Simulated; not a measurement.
**Geometry relaxation of ZnO (part 3 of 3)**

The same run, continued: ZnO (slab, 32 atoms in the cell); DFT PBE+D3(BJ), scalar-relativistic, plane waves, PAW, no spin polarisation; cutoff 420 eV, 6×6×1 k-mesh, Gaussian smearing of 0.05 eV. The structure derives from an entry of the Crystallography Open Database. The input holds or restrains some coordinates.

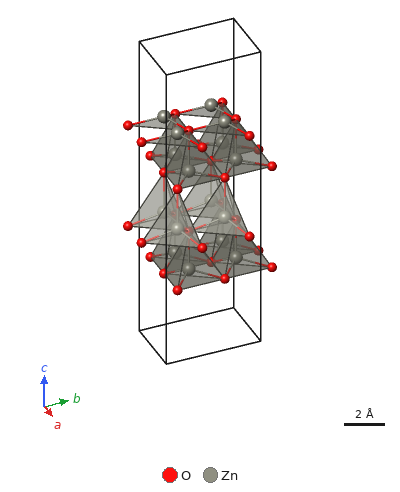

**Figure 1.** The geometry at step 4 of the log (polyhedral view of the cell of the calculation, with the vacuum cut short, seen slightly off an axis; polyhedra are completed across the faces of the cell).

## Output, continued
```
--- Relaxed structure (6 steps of the walk, 6 accepted, 0 SCFs on fresh bases) ---
  F+E_penalty+E_count = -62187.41554110 eV   max|allowed force component| = 2.080e-2 eV/Å
  atoms:
    - { symbol: O, position: [0.33333333333333337, 0.16666666666666663, 0.3330612359] }
    - { symbol: O, position: [0.33333333333333337, 0.6666666666666667, 0.3330612359] }
    - { symbol: O, position: [0.8333333333333331, 0.16666666666666663, 0.3330612359] }
    - { symbol: O, position: [0.8333333333333333, 0.6666666666666667, 0.3330612359] }
    - { symbol: Zn, position: [0.16666666666666666, 0.33333333333333337, 0.3580072106] }
    - { symbol: Zn, position: [0.16666666666666666, 0.8333333333333336, 0.3580072106] }
    - { symbol: Zn, position: [0.6666666666666665, 0.33333333333333337, 0.3580072106] }
    - { symbol: Zn, position: [0.6666666666666665, 0.8333333333333335, 0.3580072106] }
    - { symbol: O, position: [0.16666666666666666, 0.33333333333333337, 0.4360384204] }
    - { symbol: O, position: [0.16666666666666666, 0.8333333333333336, 0.4360384204] }
    - { symbol: O, position: [0.6666666666666665, 0.33333333333333337, 0.4360384204] }
    - { symbol: O, position: [0.6666666666666665, 0.8333333333333335, 0.4360384204] }
    - { symbol: Zn, position: [0.33333333333333337, 0.16666666666666663, 0.4609843951] }
    - { symbol: Zn, position: [0.33333333333333337, 0.6666666666666667, 0.4609843951] }
    - { symbol: Zn, position: [0.8333333333333331, 0.16666666666666663, 0.4609843951] }
    - { symbol: Zn, position: [0.8333333333333333, 0.6666666666666667, 0.4609843951] }
    - { symbol: O, position: [0.33333333333333337, 0.16666666666666663, 0.5430103285647209] }
    - { symbol: O, position: [0.33333333333333337, 0.6666666666666667, 0.5430103285647209] }
    - { symbol: O, position: [0.8333333333333331, 0.16666666666666663, 0.5430103285647209] }
    - { symbol: O, position: [0.8333333333333333, 0.6666666666666667, 0.5430103285647209] }
    - { symbol: Zn, position: [0.16666666666666666, 0.33333333333333337, 0.5615778103044397] }
    - { symbol: Zn, position: [0.16666666666666666, 0.8333333333333336, 0.5615778103044397] }
    - { symbol: Zn, position: [0.6666666666666665, 0.33333333333333337, 0.5615778103044397] }
    - { symbol: Zn, position: [0.6666666666666665, 0.8333333333333335, 0.5615778103044397] }
    - { symbol: O, position: [0.16666666666666666, 0.33333333333333337, 0.6468252515771997] }
    - { symbol: O, position: [0.16666666666666666, 0.8333333333333336, 0.6468252515771997] }
    - { symbol: O, position: [0.6666666666666665, 0.33333333333333337, 0.6468252515771997] }
    - { symbol: O, position: [0.6666666666666665, 0.8333333333333335, 0.6468252515771997] }
    - { symbol: Zn, position: [0.33333333333333337, 0.16666666666666663, 0.6605019055816256] }
    - { symbol: Zn, position: [0.33333333333333337, 0.6666666666666667, 0.6605019055816256] }
    - { symbol: Zn, position: [0.8333333333333331, 0.16666666666666663, 0.6605019055816256] }
    - { symbol: Zn, position: [0.8333333333333333, 0.6666666666666667, 0.6605019055816256] }
```

## Trajectory as extended XYZ (Å, eV, eV/Å), 6 frames, from step=1 to step=6
```
32
Lattice="6.5097 0.0000 0.0000 -3.2549 5.6376 0.0000 0.0000 0.0000 25.5208" Properties=species:S:1:pos:R:3:forces:R:3 step=1 energy=-62186.85072
O     1.6274    0.9396    8.5000    0.0000   0.0000   1.1623
O     0.0000    3.7584    8.5000    0.0000   0.0000   1.1623
O     4.8823    0.9396    8.5000    0.0000   0.0000   1.1623
O     3.2549    3.7584    8.5000    0.0000   0.0000   1.1623
Zn    0.0000    1.8792    9.1366    0.0000   0.0000  -1.5373
Zn   -1.6274    4.6980    9.1366    0.0000   0.0000  -1.5373
Zn    3.2549    1.8792    9.1366    0.0000   0.0000  -1.5373
Zn    1.6274    4.6980    9.1366    0.0000   0.0000  -1.5373
O     0.0000    1.8792   11.1281    0.0000   0.0000   0.7600
O    -1.6274    4.6980   11.1281    0.0000   0.0000   0.7600
O     3.2549    1.8792   11.1281    0.0000   0.0000   0.7600
O     1.6274    4.6980   11.1281    0.0000   0.0000   0.7600
Zn    1.6274    0.9396   11.7647    0.0000   0.0000  -0.7107
Zn    0.0000    3.7584   11.7647    0.0000   0.0000  -0.7107
Zn    4.8823    0.9396   11.7647    0.0000   0.0000  -0.7107
Zn    3.2549    3.7584   11.7647    0.0000   0.0000  -0.7107
O     1.6274    0.9396   13.7561    0.0000   0.0000   0.6811
O     0.0000    3.7584   13.7561    0.0000   0.0000   0.6811
O     4.8823    0.9396   13.7561    0.0000   0.0000   0.6811
O     3.2549    3.7584   13.7561    0.0000   0.0000   0.6811
Zn    0.0000    1.8792   14.3928    0.0000   0.0000  -0.8537
Zn   -1.6274    4.6980   14.3928    0.0000   0.0000  -0.8537
Zn    3.2549    1.8792   14.3928    0.0000   0.0000  -0.8537
Zn    1.6274    4.6980   14.3928    0.0000   0.0000  -0.8537
O     0.0000    1.8792   16.3842    0.0000   0.0000   1.0439
O    -1.6274    4.6980   16.3842    0.0000   0.0000   1.0439
O     3.2549    1.8792   16.3842    0.0000   0.0000   1.0439
O     1.6274    4.6980   16.3842    0.0000   0.0000   1.0439
Zn    1.6274    0.9396   17.0208    0.0000   0.0000  -0.5457
Zn    0.0000    3.7584   17.0208    0.0000   0.0000  -0.5457
Zn    4.8823    0.9396   17.0208    0.0000   0.0000  -0.5457
Zn    3.2549    3.7584   17.0208    0.0000   0.0000  -0.5457
32
Lattice="6.5097 0.0000 0.0000 -3.2549 5.6376 0.0000 0.0000 0.0000 25.5208" Properties=species:S:1:pos:R:3:forces:R:3 step=2 energy=-62187.03530
O     1.6274    0.9396    8.5000    0.0000   0.0000   1.1907
O     0.0000    3.7584    8.5000    0.0000   0.0000   1.1907
O     4.8823    0.9396    8.5000    0.0000   0.0000   1.1907
O     3.2549    3.7584    8.5000    0.0000   0.0000   1.1907
Zn    0.0000    1.8792    9.1366    0.0000   0.0000  -1.6101
Zn   -1.6274    4.6980    9.1366    0.0000   0.0000  -1.6101
Zn    3.2549    1.8792    9.1366    0.0000   0.0000  -1.6101
Zn    1.6274    4.6980    9.1366    0.0000   0.0000  -1.6101
O     0.0000    1.8792   11.1281    0.0000   0.0000   0.8756
O    -1.6274    4.6980   11.1281    0.0000   0.0000   0.8756
O     3.2549    1.8792   11.1281    0.0000   0.0000   0.8756
O     1.6274    4.6980   11.1281    0.0000   0.0000   0.8756
Zn    1.6274    0.9396   11.7647    0.0000   0.0000  -0.7194
Zn    0.0000    3.7584   11.7647    0.0000   0.0000  -0.7194
Zn    4.8823    0.9396   11.7647    0.0000   0.0000  -0.7194
Zn    3.2549    3.7584   11.7647    0.0000   0.0000  -0.7194
O     1.6274    0.9396   13.7717    0.0000   0.0000   0.5395
O     0.0000    3.7584   13.7717    0.0000   0.0000   0.5395
O     4.8823    0.9396   13.7717    0.0000   0.0000   0.5395
O     3.2549    3.7584   13.7717    0.0000   0.0000   0.5395
Zn    0.0000    1.8792   14.3804    0.0000   0.0000  -0.6880
Zn   -1.6274    4.6980   14.3804    0.0000   0.0000  -0.6880
Zn    3.2549    1.8792   14.3804    0.0000   0.0000  -0.6880
Zn    1.6274    4.6980   14.3804    0.0000   0.0000  -0.6880
O     0.0000    1.8792   16.3958    0.0000   0.0000   0.8265
O    -1.6274    4.6980   16.3958    0.0000   0.0000   0.8265
O     3.2549    1.8792   16.3958    0.0000   0.0000   0.8265
O     1.6274    4.6980   16.3958    0.0000   0.0000   0.8265
Zn    1.6274    0.9396   16.9868    0.0000   0.0000  -0.4149
Zn    0.0000    3.7584   16.9868    0.0000   0.0000  -0.4149
Zn    4.8823    0.9396   16.9868    0.0000   0.0000  -0.4149
Zn    3.2549    3.7584   16.9868    0.0000   0.0000  -0.4149
32
Lattice="6.5097 0.0000 0.0000 -3.2549 5.6376 0.0000 0.0000 0.0000 25.5208" Properties=species:S:1:pos:R:3:forces:R:3 step=3 energy=-62187.38037
O     1.6274    0.9396    8.5000    0.0000   0.0000   1.3129
O     0.0000    3.7584    8.5000    0.0000   0.0000   1.3129
O     4.8823    0.9396    8.5000    0.0000   0.0000   1.3129
O     3.2549    3.7584    8.5000    0.0000   0.0000   1.3129
Zn    0.0000    1.8792    9.1366    0.0000   0.0000  -1.8743
Zn   -1.6274    4.6980    9.1366    0.0000   0.0000  -1.8743
Zn    3.2549    1.8792    9.1366    0.0000   0.0000  -1.8743
Zn    1.6274    4.6980    9.1366    0.0000   0.0000  -1.8743
O     0.0000    1.8792   11.1281    0.0000   0.0000   1.2554
O    -1.6274    4.6980   11.1281    0.0000   0.0000   1.2554
O     3.2549    1.8792   11.1281    0.0000   0.0000   1.2554
O     1.6274    4.6980   11.1281    0.0000   0.0000   1.2554
Zn    1.6274    0.9396   11.7647    0.0000   0.0000  -0.7199
Zn    0.0000    3.7584   11.7647    0.0000   0.0000  -0.7199
Zn    4.8823    0.9396   11.7647    0.0000   0.0000  -0.7199
Zn    3.2549    3.7584   11.7647    0.0000   0.0000  -0.7199
O     1.6274    0.9396   13.8377    0.0000   0.0000   0.1026
O     0.0000    3.7584   13.8377    0.0000   0.0000   0.1026
O     4.8823    0.9396   13.8377    0.0000   0.0000   0.1026
O     3.2549    3.7584   13.8377    0.0000   0.0000   0.1026
Zn    0.0000    1.8792   14.3505    0.0000   0.0000  -0.0646
Zn   -1.6274    4.6980   14.3505    0.0000   0.0000  -0.0646
Zn    3.2549    1.8792   14.3505    0.0000   0.0000  -0.0646
Zn    1.6274    4.6980   14.3505    0.0000   0.0000  -0.0646
O     0.0000    1.8792   16.4904    0.0000   0.0000   0.1545
O    -1.6274    4.6980   16.4904    0.0000   0.0000   0.1545
O     3.2549    1.8792   16.4904    0.0000   0.0000   0.1545
O     1.6274    4.6980   16.4904    0.0000   0.0000   0.1545
Zn    1.6274    0.9396   16.9399    0.0000   0.0000  -0.1665
Zn    0.0000    3.7584   16.9399    0.0000   0.0000  -0.1665
Zn    4.8823    0.9396   16.9399    0.0000   0.0000  -0.1665
Zn    3.2549    3.7584   16.9399    0.0000   0.0000  -0.1665
32
Lattice="6.5097 0.0000 0.0000 -3.2549 5.6376 0.0000 0.0000 0.0000 25.5208" Properties=species:S:1:pos:R:3:forces:R:3 step=4 energy=-62187.40305
O     1.6274    0.9396    8.5000    0.0000   0.0000   1.3689
O     0.0000    3.7584    8.5000    0.0000   0.0000   1.3689
O     4.8823    0.9396    8.5000    0.0000   0.0000   1.3689
O     3.2549    3.7584    8.5000    0.0000   0.0000   1.3689
Zn    0.0000    1.8792    9.1366    0.0000   0.0000  -1.9820
Zn   -1.6274    4.6980    9.1366    0.0000   0.0000  -1.9820
Zn    3.2549    1.8792    9.1366    0.0000   0.0000  -1.9820
Zn    1.6274    4.6980    9.1366    0.0000   0.0000  -1.9820
O     0.0000    1.8792   11.1281    0.0000   0.0000   1.3923
O    -1.6274    4.6980   11.1281    0.0000   0.0000   1.3923
O     3.2549    1.8792   11.1281    0.0000   0.0000   1.3923
O     1.6274    4.6980   11.1281    0.0000   0.0000   1.3923
Zn    1.6274    0.9396   11.7647    0.0000   0.0000  -0.8006
Zn    0.0000    3.7584   11.7647    0.0000   0.0000  -0.8006
Zn    4.8823    0.9396   11.7647    0.0000   0.0000  -0.8006
Zn    3.2549    3.7584   11.7647    0.0000   0.0000  -0.8006
O     1.6274    0.9396   13.8553    0.0000   0.0000  -0.0371
O     0.0000    3.7584   13.8553    0.0000   0.0000  -0.0371
O     4.8823    0.9396   13.8553    0.0000   0.0000  -0.0371
O     3.2549    3.7584   13.8553    0.0000   0.0000  -0.0371
Zn    0.0000    1.8792   14.3241    0.0000   0.0000  -0.1050
Zn   -1.6274    4.6980   14.3241    0.0000   0.0000  -0.1050
Zn    3.2549    1.8792   14.3241    0.0000   0.0000  -0.1050
Zn    1.6274    4.6980   14.3241    0.0000   0.0000  -0.1050
O     0.0000    1.8792   16.4607    0.0000   0.0000   0.1225
O    -1.6274    4.6980   16.4607    0.0000   0.0000   0.1225
O     3.2549    1.8792   16.4607    0.0000   0.0000   0.1225
O     1.6274    4.6980   16.4607    0.0000   0.0000   0.1225
Zn    1.6274    0.9396   16.8202    0.0000   0.0000   0.0410
Zn    0.0000    3.7584   16.8202    0.0000   0.0000   0.0410
Zn    4.8823    0.9396   16.8202    0.0000   0.0000   0.0410
Zn    3.2549    3.7584   16.8202    0.0000   0.0000   0.0410
32
Lattice="6.5097 0.0000 0.0000 -3.2549 5.6376 0.0000 0.0000 0.0000 25.5208" Properties=species:S:1:pos:R:3:forces:R:3 step=5 energy=-62187.41554
O     1.6274    0.9396    8.5000    0.0000   0.0000   1.3761
O     0.0000    3.7584    8.5000    0.0000   0.0000   1.3761
O     4.8823    0.9396    8.5000    0.0000   0.0000   1.3761
O     3.2549    3.7584    8.5000    0.0000   0.0000   1.3761
Zn    0.0000    1.8792    9.1366    0.0000   0.0000  -1.9944
Zn   -1.6274    4.6980    9.1366    0.0000   0.0000  -1.9944
Zn    3.2549    1.8792    9.1366    0.0000   0.0000  -1.9944
Zn    1.6274    4.6980    9.1366    0.0000   0.0000  -1.9944
O     0.0000    1.8792   11.1281    0.0000   0.0000   1.4088
O    -1.6274    4.6980   11.1281    0.0000   0.0000   1.4088
O     3.2549    1.8792   11.1281    0.0000   0.0000   1.4088
O     1.6274    4.6980   11.1281    0.0000   0.0000   1.4088
Zn    1.6274    0.9396   11.7647    0.0000   0.0000  -0.8042
Zn    0.0000    3.7584   11.7647    0.0000   0.0000  -0.8042
Zn    4.8823    0.9396   11.7647    0.0000   0.0000  -0.8042
Zn    3.2549    3.7584   11.7647    0.0000   0.0000  -0.8042
O     1.6274    0.9396   13.8581    0.0000   0.0000   0.0208
O     0.0000    3.7584   13.8581    0.0000   0.0000   0.0208
O     4.8823    0.9396   13.8581    0.0000   0.0000   0.0208
O     3.2549    3.7584   13.8581    0.0000   0.0000   0.0208
Zn    0.0000    1.8792   14.3319    0.0000   0.0000  -0.0154
Zn   -1.6274    4.6980   14.3319    0.0000   0.0000  -0.0154
Zn    3.2549    1.8792   14.3319    0.0000   0.0000  -0.0154
Zn    1.6274    4.6980   14.3319    0.0000   0.0000  -0.0154
O     0.0000    1.8792   16.5075    0.0000   0.0000  -0.0081
O    -1.6274    4.6980   16.5075    0.0000   0.0000  -0.0081
O     3.2549    1.8792   16.5075    0.0000   0.0000  -0.0081
O     1.6274    4.6980   16.5075    0.0000   0.0000  -0.0081
Zn    1.6274    0.9396   16.8566    0.0000   0.0000   0.0164
Zn    0.0000    3.7584   16.8566    0.0000   0.0000   0.0164
Zn    4.8823    0.9396   16.8566    0.0000   0.0000   0.0164
Zn    3.2549    3.7584   16.8566    0.0000   0.0000   0.0164
32
Lattice="6.5097 0.0000 0.0000 -3.2549 5.6376 0.0000 0.0000 0.0000 25.5208" Properties=species:S:1:pos:R:3:forces:R:3 step=6 energy=-62187.41554
O     1.6274    0.9396    8.5000    0.0000   0.0000   1.3761
O     0.0000    3.7584    8.5000    0.0000   0.0000   1.3761
O     4.8823    0.9396    8.5000    0.0000   0.0000   1.3761
O     3.2549    3.7584    8.5000    0.0000   0.0000   1.3761
Zn    0.0000    1.8792    9.1366    0.0000   0.0000  -1.9943
Zn   -1.6274    4.6980    9.1366    0.0000   0.0000  -1.9943
Zn    3.2549    1.8792    9.1366    0.0000   0.0000  -1.9943
Zn    1.6274    4.6980    9.1366    0.0000   0.0000  -1.9943
O     0.0000    1.8792   11.1281    0.0000   0.0000   1.4087
O    -1.6274    4.6980   11.1281    0.0000   0.0000   1.4087
O     3.2549    1.8792   11.1281    0.0000   0.0000   1.4087
O     1.6274    4.6980   11.1281    0.0000   0.0000   1.4087
Zn    1.6274    0.9396   11.7647    0.0000   0.0000  -0.8041
Zn    0.0000    3.7584   11.7647    0.0000   0.0000  -0.8041
Zn    4.8823    0.9396   11.7647    0.0000   0.0000  -0.8041
Zn    3.2549    3.7584   11.7647    0.0000   0.0000  -0.8041
O     1.6274    0.9396   13.8581    0.0000   0.0000   0.0208
O     0.0000    3.7584   13.8581    0.0000   0.0000   0.0208
O     4.8823    0.9396   13.8581    0.0000   0.0000   0.0208
O     3.2549    3.7584   13.8581    0.0000   0.0000   0.0208
Zn    0.0000    1.8792   14.3319    0.0000   0.0000  -0.0155
Zn   -1.6274    4.6980   14.3319    0.0000   0.0000  -0.0155
Zn    3.2549    1.8792   14.3319    0.0000   0.0000  -0.0155
Zn    1.6274    4.6980   14.3319    0.0000   0.0000  -0.0155
O     0.0000    1.8792   16.5075    0.0000   0.0000  -0.0080
O    -1.6274    4.6980   16.5075    0.0000   0.0000  -0.0080
O     3.2549    1.8792   16.5075    0.0000   0.0000  -0.0080
O     1.6274    4.6980   16.5075    0.0000   0.0000  -0.0080
Zn    1.6274    0.9396   16.8566    0.0000   0.0000   0.0164
Zn    0.0000    3.7584   16.8566    0.0000   0.0000   0.0164
Zn    4.8823    0.9396   16.8566    0.0000   0.0000   0.0164
Zn    3.2549    3.7584   16.8566    0.0000   0.0000   0.0164
```

## Results in brief

| quantity | value |
| --- | --- |
| outcome | converged under the restraints of the input |
| electrons treated | 288 |
| free energy | −62187.4155 eV |
| work function, top face | 2.81 eV |
| work function, bottom face | 8.03 eV |
| Fermi energy | 0.281 eV |
| gap on the k-point mesh | none (metallic) |
| final volume | 936.59 Å³ |
| work function (upper face) | 2.81 eV |
| largest force (length of the vector) at the end, held atoms and coordinates included | 1.994 eV/Å |
| hardware | 8 threads of Intel Xeon @ 2.50GHz (Skylake/Cascade Lake), 64 GiB of memory available, shared host |
| wall time | 2 min (CPU time 15 min) |
| peak memory | 4.5 GiB |
